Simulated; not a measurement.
Input

```
crystal:
  lattice:
    - [2.651, -2.683, 0.0]
    - [2.651, 2.683, 0.0]
    - [0.0, 0.0, 3.777]
  atoms:
    - { symbol: Ca, position: [0.5, 0.5, 0.0] }
    - { symbol: Ti, position: [0.0, 0.0, 0.5], spin: 2.5 }
    - { symbol: O, position: [0.0, 0.0, 0.0] }
    - { symbol: O, position: [0.0, 0.5, 0.5] }
    - { symbol: O, position: [0.5, 0.0, 0.5] }
basis:
  ecutwfc: 420
kpoints:
  mp_grid: { grid: [8, 8, 8] }
hamiltonian:
  xc: pbe
  hubbard: { sites: [{ species: Ti, l: d, u_eff: 5.0 }] }
scf:
  occupations: { method: gaussian, width: 0.05 }
output:
  forces: true
  stress: true
  eigenvalues: true
  populations: true
  write_density: true
  write_potential: true
  elf: true
  volumetric_format: npy
magnetization:
  spin_polarized: true
```

Run with:

```sh
dft run input.yaml --threads 1 --pin off --max-ram 2560MiB --backend cpu --events-out ev --progress --plain --runs-dir out
```

Below, planes, directions and counts refer to the conventional cell (a = 5.30 Å, b = 5.37 Å, c = 3.78 Å, α = 90.00°, β = 90.00°, γ = 90.00°).

Space group Cmmm; computed pressure about 21 GPa in this cell; Hubbard U of 5 eV on Ti d only; the program warned that a starting moment wasn't kept; spin-polarised, but the moments vanished.

These are results of DFT PBE+U, scalar-relativistic, plane waves, PAW, not measurements.

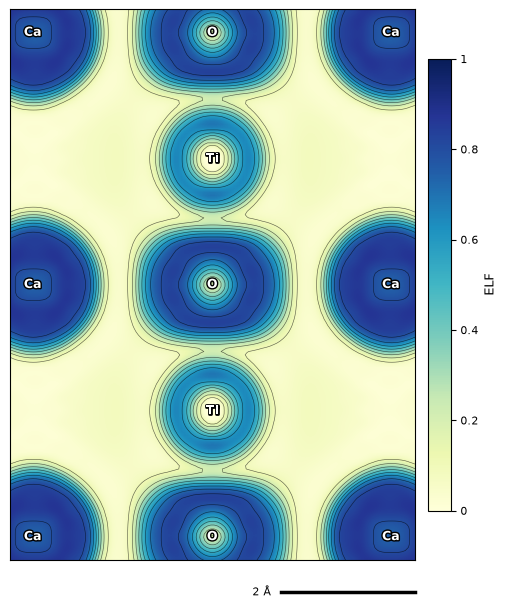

CaTiO₃. Electron localisation function on the (100) plane of the conventional cell.

**Read the bonding off the picture.**

The section cuts through Ca, Ti and O sites.
Ti–O (1.89 Å): the ELF peaks at about 0.85 in the valence shell of O, 0.6 Å from its nucleus, and is about 0.25 at the midpoint: no shared electron pair shows on this line.
The features right at Ca and Ti lie inside the PAW spheres, where the map follows smoothed inner orbitals and isn't to be read closely.

Cost: the PBE+U single point behind this (5 atoms in its input) took 88 s (wall time) on one thread of Arm Neoverse V2, with a peak memory of 0.99 GiB. The host was shared, so the time is rough. The program was a development build.
